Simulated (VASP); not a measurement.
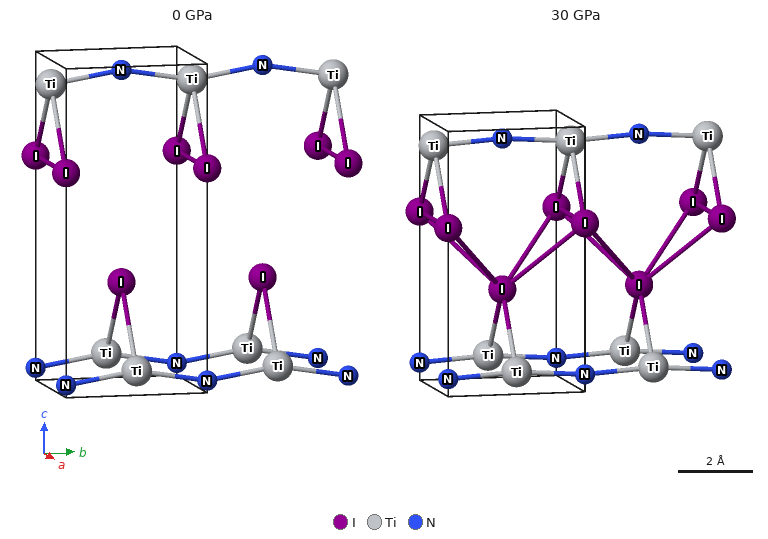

Crystalline TiIN (set up in Pmmn), relaxed (cell and atoms) at several target pressures. The picture shows the first and the last member. Style: ball-and-stick. Shown: the cell of the calculation, repeated 1 × 2 × 1 with one cell outlined, slightly off an axis.

Computed with VASP 6.6.1: PBEsol, VASP PAW PBE potentials, recommended. Set-up: plane-wave cutoff 600 eV; k-point mesh 6 × 5 × 3; occupations fermi-dirac; smearing width 0.05 eV; no spin polarisation.

| pressure (GPa) | volume (Å³/atom) | a (Å) | b (Å) | c (Å) |
| --- | --- | --- | --- | --- |
| 0 | 20.688 | 3.487 | 3.945 | 9.022 |
| 2 | ? | ? | ? | ? |
| 5 | 18.488 | 3.436 | 3.908 | 8.261 |
| 10 | 17.470 | 3.394 | 3.883 | 7.954 |
| 20 | 16.111 | 3.323 | 3.848 | 7.560 |
| 30 | 15.147 | 3.268 | 3.824 | 7.272 |

### One row is withheld. What does the calculation give there?

Murnaghan's form V = V₀(1 + B′P/B₀)^(−1/B′), with V₀ = 20.688 Å³ from the row at zero pressure, fits the other rows with B₀ = 32.4 GPa and B′ = 6.19 (largest miss 0.076 Å³). At 2 GPa it gives 20.688 × (1 + 6.19 × 2/32.4)^(−1/6.19) = 19.634 Å³ per atom. The calculation gives 19.405 Å³/atom (a = 3.465 Å, b = 3.930 Å, c = 8.551 Å). The estimate is 0.229 Å³/atom too high. From the first member to the last: I–I 4.222 → 3.199 Å, I–I 3.487 → 3.268 Å, I–Ti 2.803 → 2.611 Å. New near contacts form: I–I (4.22 → 3.20 Å).

The whole series:

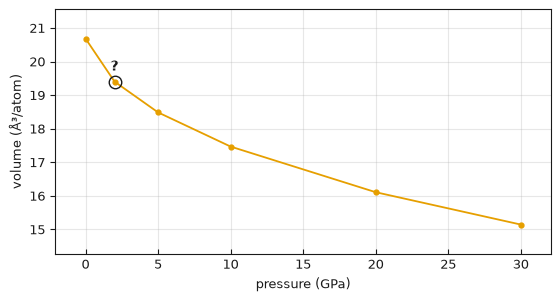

Timing: 6 timed runs behind this (PBEsol cell relaxation; inputs of 6 atoms) took 6.9 to 20 min of wall time each (median 16 min), on one MPI rank of Intel Xeon Platinum 8488C (Sapphire Rapids). Launch command: `mpirun -np 1 vasp_std > vasp.out`. The hosts were shared with other jobs.
